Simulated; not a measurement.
System: GaN (space group Fm-3m).

Computed with an electronic-structure code: plane-wave DFT, no spin polarisation; energies at scaled volumes of the given cell, shape and fractions fixed, counted from the fit's minimum, third-order Birch-Murnaghan fit. All runs: no spin polarisation.

- occupations: Fermi–Dirac
- smearing width: 0.05 eV
- potentials: built-in PAW

Settings that differ: HSE06: density cutoff 1680 eV, wave cutoff 420 eV, k mesh 6×6×6; r2SCAN: density cutoff 2000 eV, wave cutoff 500 eV, k mesh 11×11×11.

What does the calculation give for the energy against volume, with one curve for each functional? The cases: HSE06; r2SCAN.

The fitted equilibrium volumes, smallest first, are HSE06 9.317, r2SCAN 9.374 Å³/atom. The fitted bulk moduli, smallest first, are r2SCAN 243.9, HSE06 251.7 GPa.

HSE06:
| volume (Å³/atom) | energy (meV/atom) |
| --- | --- |
| 9.15 | 2.44 |
| 9.35 | −0.01 |
| 9.54 | 4.09 |
| 9.73 | 13.56 |
| 9.93 | 28.13 |
| 10.12 | 47.11 |
| 10.32 | 70.16 |

r2SCAN:
| volume (Å³/atom) | energy (meV/atom) |
| --- | --- |
| 9.15 | 4.21 |
| 9.35 | 0.07 |
| 9.54 | 2.18 |
| 9.73 | 9.89 |
| 9.93 | 22.56 |
| 10.12 | 39.66 |
| 10.32 | 60.70 |

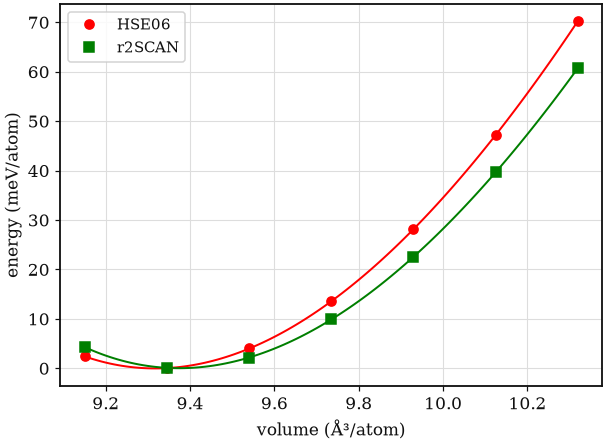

Caveats: coarse k mesh (HSE06).

Cost: 16 timed runs behind this (inputs of 2 atoms) took 1.5 to 69 s of wall time each (median 8.2 s), on 2 threads of AMD EPYC 7R13 (Zen 3) or AMD EPYC 7R43 (Zen 3), plus one NVIDIA H100 GPU for 7 of the runs. The hosts were shared, and the program was a development build.
